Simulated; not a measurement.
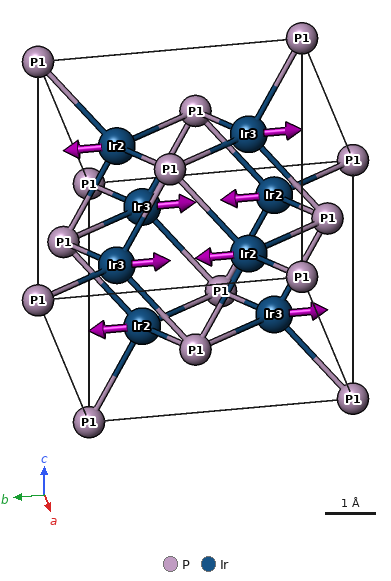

The lowest optical mode of solid PIr₂ at 0.98 times its rest volume, space group Fm-3m (No. 225), at the zone centre. Displacements are drawn as purple arrows; their common scale and sign are arbitrary. A ball-and-stick model of the conventional cell (4 times the calculation's cell), seen from a free direction. Lengths and directions refer to the drawn axes.

All numbers below come from DFT LDA, scalar-relativistic, plane waves, PAW. Set-up: plane-wave cutoff 420 eV; k-point mesh 14 × 14 × 14; occupations fermi dirac; smearing width 0.15 eV; no spin polarisation.

The frequencies depend somewhat on the k-mesh and the smearing.

Is this crystal at a minimum with respect to the drawn distortion?

Answer. Yes: this softest mode has a real frequency, and so have all others here. That speaks for this wave vector alone: the rest of the zone isn't judged here. This is the T₂g mode (triply degenerate; one member of the set is drawn) at 5.85 THz, the lowest optical level, Raman-active by symmetry. The P atoms stay at rest; atoms of one kind move against one another, with no net shift of their sublattice.

Timing: the LDA phonon run behind this took 2 min of wall time on one thread of Arm Neoverse N1, with a peak memory of 0.93 GiB. Command: `dft run input.yaml --threads 1 --pin off --max-ram 3072MiB --backend cpu --events-out ev --progress --plain --runs-dir out`. The host was shared with other jobs. The program was a development build.
